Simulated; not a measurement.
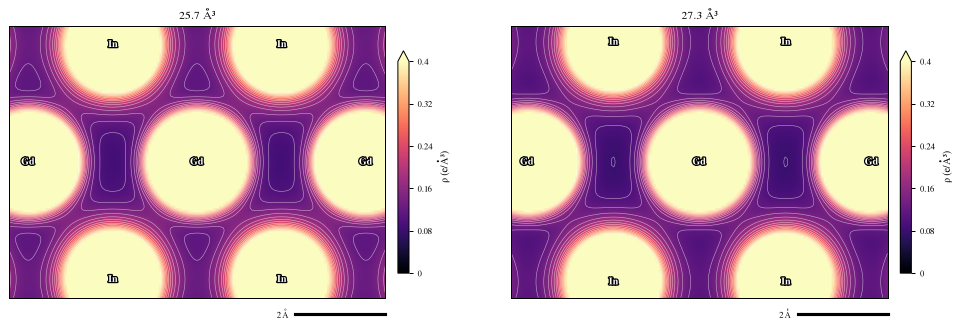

GdIn. The valence electron density of cells scaled evenly to different volumes (given per atom above each panel), on the (101) plane of each (indices in the axes of the cell below), at one length scale and on one colour scale.

A structure from a database of computed crystals, not necessarily the ambient phase; spin-polarised.

Method: DFT, PBEsol, PAW with the program's default frozen-core files, scalar-relativistic.

Core electrons are frozen (PAW), and the valence fields are smoothed inside the atomic spheres.

The largest cell:

```
Gd In
1.0
     3.83809    0.00000    0.00000
     0.00000    3.83809    0.00000
     0.00000    0.00000    3.71191
Gd In
1 1
Direct
  0.00000 0.00000 0.00000
  0.50000 0.50000 0.50000
```

| volume (Å³/atom) | Gd–In contact in the plane (Å) | ρ at its midpoint (e/Å³) | pressure (GPa) | largest moment (μB) | 
| --- | --- | --- | --- | --- |
| 25.71 | 3.221 | 0.153 | 1.2 | 7.05 | 
| 26.79 | 3.266 | ? | ? | ? | 
| 27.34 | 3.288 | 0.139 | −2.2 | 7.06 | 

### What values belong in the row with question marks?

Over the known rows ln ρ falls by 1.43 per Å of Gd–In distance (the line through the two), which gives 0.143 e/Å³ at 3.266 Å; the calculation gives 0.144 e/Å³. For the pressure, a straight line in volume between the neighbouring rows gives −1.1 GPa; the calculation gives −1.2. For the largest moment, a straight line in volume between the neighbouring rows gives 7.06 μB; the calculation gives 7.06.

Run times: 3 timed runs behind this (inputs of 2 atoms) needed 19 to 31 s of wall time each, on one thread (processor not recorded). Launch command: `dft run input.yaml --threads 1 --pin off --max-ram 3072MiB --backend cpu --events-out ev --progress --plain --runs-dir out`. The program was a development build.
